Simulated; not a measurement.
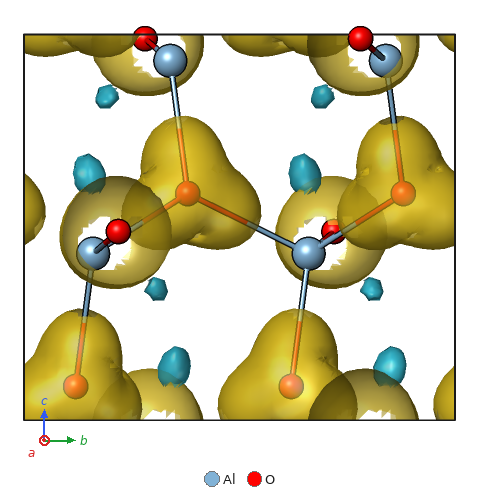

*Al$_{2}$O$_{3}$. Density of the crystal less the densities of its Al sublattice and of the rest (O), each computed alone with the atoms in place (the rest with spin, the Al sublattice without): yellow surfaces at +0.1 and cyan ones at −0.1 e/Å³, in the conventional cell seen along the a axis (the regions close to the nuclei are left out). Cores are masked to 0.8 Å (Al) and 0.6 Å (O).*

Space group Cmc2_1; the calculation finds a residual pressure of about −2 GPa at this fixed cell. This isn't the usual form at ambient conditions. The cell comes from a database of computed structures, not from a measurement.

These are results of DFT LDA, scalar-relativistic, plane waves, PAW, not measurements.

In a PAW calculation such maps are meaningful between the atoms, not at the nuclei.

Which way does charge flow, and where does it go?

Answer. Over the whole cell, outside the masked cores, the largest gain lies at the edge of the masked core of O, and the largest loss, 0.11 e/Å³, lies 0.9 Å from an aluminium nucleus and 1.6 Å from an oxygen one.
- About 0.8 e is rearranged for each Al atom.
- By Bader's partition Al carries +2.51 e, so it gives electrons to the rest.

How much energy binds the Al sublattice to the rest, with both frozen?

Answer. E(crystal) − E(Al sublattice) − E(rest) is −13.3 eV for each Al atom (negative: bound). The references are the frozen sublattices, not the elements, so this isn't a formation energy. A moment in a sublattice run without spin would make it less negative.

Run times: 39 s (whole crystal), 28 s (the rest) and 10 s (sublattice Al), on 2 threads of AMD EPYC 9R45 96-Core Processor (Zen 5), on a shared host.
